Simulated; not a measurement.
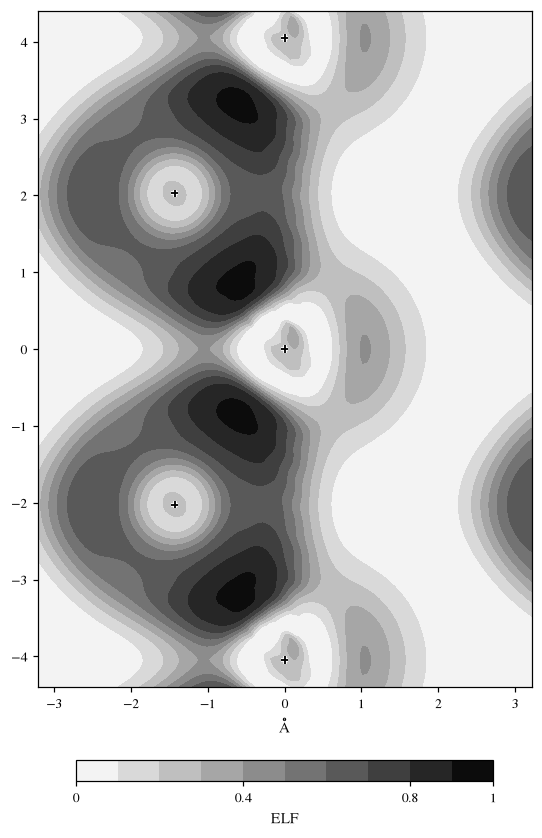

The electron localisation function on a plane through atoms (crosses mark nuclei in the plane).

Theory: DFT PBE, scalar-relativistic, plane waves, PAW.

Candidates:
A. AlAs, a = 5.73 Å, b = 5.73 Å, c = 5.73 Å, α = 90.00°, β = 90.00°, γ = 90.00°. Space group F-43m.
B. PbI$_{2}$, a = 4.56 Å, b = 4.56 Å, c = 20.94 Å, α = 90.00°, β = 90.00°, γ = 120.00°. Space group R-3m.

> Which candidate gave the map?

Candidate A: AlAs on the (011) plane of the conventional cell, which holds Al and As. Al–As (2.48 Å): the ELF peaks at about 0.90 between the atoms; localised, covalent bonding.

Of two timed runs behind this, the shorter took 9 s of wall time and the longer 16 s, on one thread of Arm Neoverse V1 (where recorded). Some shared hosts; development build.
